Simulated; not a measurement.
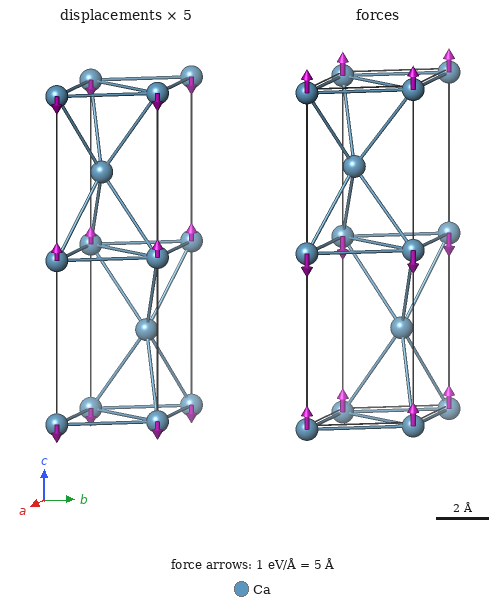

Left: a symmetric starting cell of Ca, with purple arrows for the displacements applied to it (without the part that the change of the cell carries along). Right: the displaced structure with the computed forces. Besides, the cell is strained by +2.5 % along c and +5.5 % across it (volume +14.1 %). The picture is a ball-and-stick view of the cell of the calculation, seen slightly off an axis.

The calculation used DFT PBE, scalar-relativistic, plane waves, PAW. (plane-wave cutoff 420 eV; k-point mesh 12 × 12 × 4; occupations gaussian; smearing width 0.1 eV; no spin polarisation)

### Describe the distortion and the response.

Atoms are displaced by 0.14 Å relative to the cell. No relaxation follows. The starting cell wasn't computed here and needn't be at equilibrium, so the pressure needn't be due to the change alone. Among the bonded contacts that change: Ca–Ca 3.952 → 3.969 to 4.202 Å. The space group (tolerance 0.01 Å) goes from P6_3/mmc (No. 194) to P-6m2 (No. 187). The pressure is −2.0 GPa (not all of it need come from the change, since the unchanged cell can be under pressure at this level too). The principal stresses (compression positive) are −1.5 GPa along c and −2.3 GPa across it. The largest forces, 0.19 eV/Å, act on 2 Ca atoms of the calculation's cell. The forces point straight back along the displacements (cosine −1.00).

Time and hardware: the PBE single point behind this (4 atoms in its input) took 16 s (wall time) on one thread (processor not recorded). The command was `dft run input.yaml --threads 1 --pin off --max-ram 1331MiB --backend cpu --events-out ev --progress --plain --runs-dir out`. The program was a development build.
